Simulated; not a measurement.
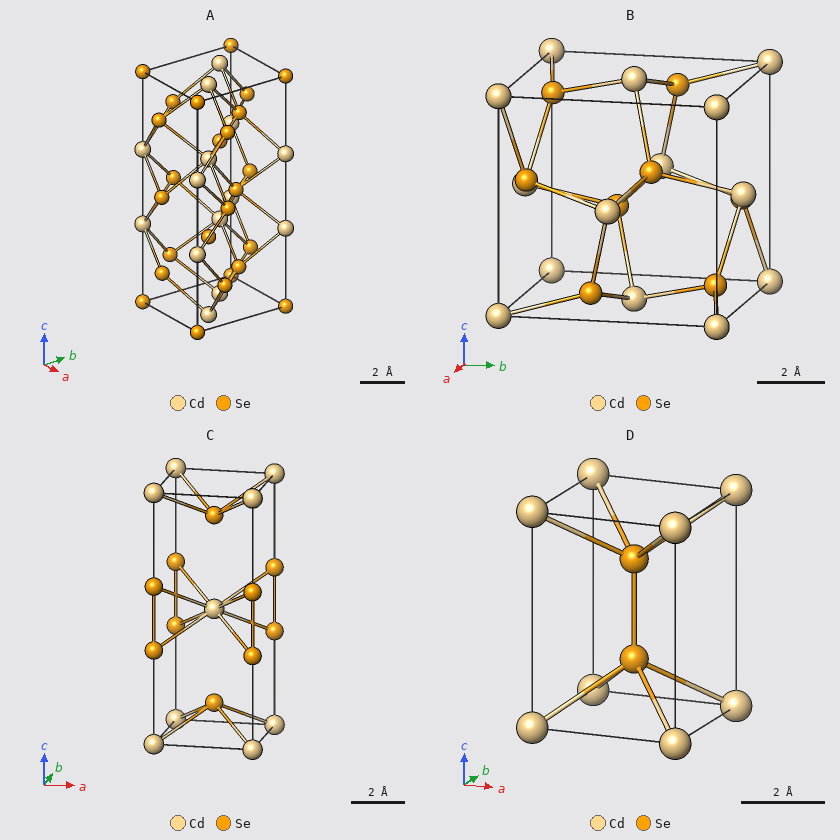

Four structures of CdSe2, each relaxed to rest (conventional cells in solid outline, small ones repeated, each panel with its own scale). Method: DFT PBE, scalar-relativistic, plane waves, PAW, without spin polarisation.

What are the structures shown?

A: 18 atoms a cell on a rhombohedral (trigonal R) lattice, R32; B: pyrite, Pa-3; C: 6 atoms a cell on a body-centred tetragonal lattice, I4/mmm; D: 3 atoms a cell on a primitive tetragonal lattice, P4/mmm.

Which of these is lowest in energy, and how far above it do the others lie?

B, then A (+268 meV/atom), D (+294 meV/atom) and C (+386 meV/atom), energies at zero smearing.

Collect the results in a table.

| panel | structure | E − E(lowest) (meV/atom) | volume (Å³/atom) | gap (eV) |
| --- | --- | --- | --- | --- |
| B | Pa-3 | 0 | 25.5 | 0.70 |
| A | R32 | 268 | 23.7 | metal |
| D | P4/mmm | 294 | 25.3 | metal |
| C | I4/mmm | 386 | 24.5 | metal |

Some of these may be structure types tried for this composition rather than known phases, and the most stable form need not be among them. Gaps are taken on the k-mesh, the band path or extra points of each run.

Cost: 4 timed runs behind this (PBE cell relaxation; inputs of 3 to 12 atoms) needed 99 s to 6.8 min of wall time each, on one thread of Arm Neoverse N1 or Intel Xeon at 2.5 GHz (Skylake/Cascade Lake). The hosts were shared, so the times are rough. The program was a development build.
